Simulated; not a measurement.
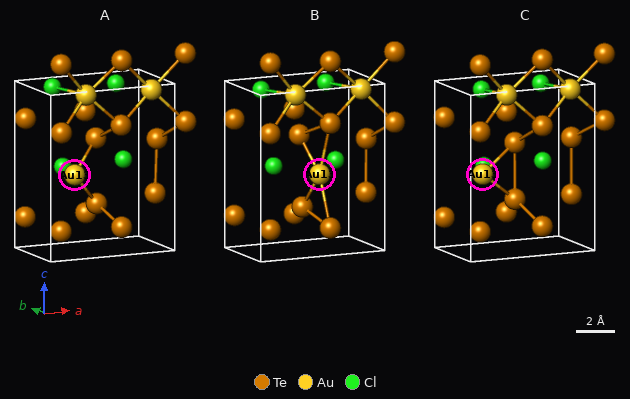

3 geometries from a converged minimum-energy path of a defect cell of composition Te8Au3Cl4 with an Au vacancy (15 atoms in the cell), shuffled. A ball-and-stick model of the simulation cell (origin moved), seen slightly off an axis. The moving atom is ringed, with any periodic copies. Bonds to atoms that aren't drawn are left out.

Computed with DFT, PAW plane waves, PBE. Set-up: plane-wave cutoff 420 eV; k-point mesh 2 × 3 × 2; cold smearing 0.15 eV; 5 movable images; climbing image; force threshold 0.1 eV/Å; iteration limit 40.

**Which of them lies highest in energy?**

B. In order along the path, whose images run from 0 to 6: B (image 3, +1.22 eV), A (image 5, +0.37 eV), C (image 6, 0.00 eV). It is a vacancy jump: a nearby atom moves into the empty site and leaves its own site empty. An Au atom travels furthest, 4.06 Å from end to end, along −a, on a path that bends up to 1.35 Å away from the straight line. At the highest image its nearest neighbour (Te) is 2.62 Å away, against 2.69 Å at the start, and the surrounding atoms stand up to 0.55 Å off the mean of their end positions.

Limits of the set-up: the cell has an odd number of electrons but was run without spin polarisation; the k-point mesh may be coarse for a cell with partly filled bands; the periodic images lie only 6.3 Å apart, so the values are limited by the cell's size.

Cost: the run behind this (15 atoms in its input) took 25 min (wall time) on 4 threads (processor not recorded). Launch command: `dft run input.yaml --threads 4 --pin off --max-ram 8192MiB --backend cpu --events-out ev --progress --plain --runs-dir out`. The program was a development build.
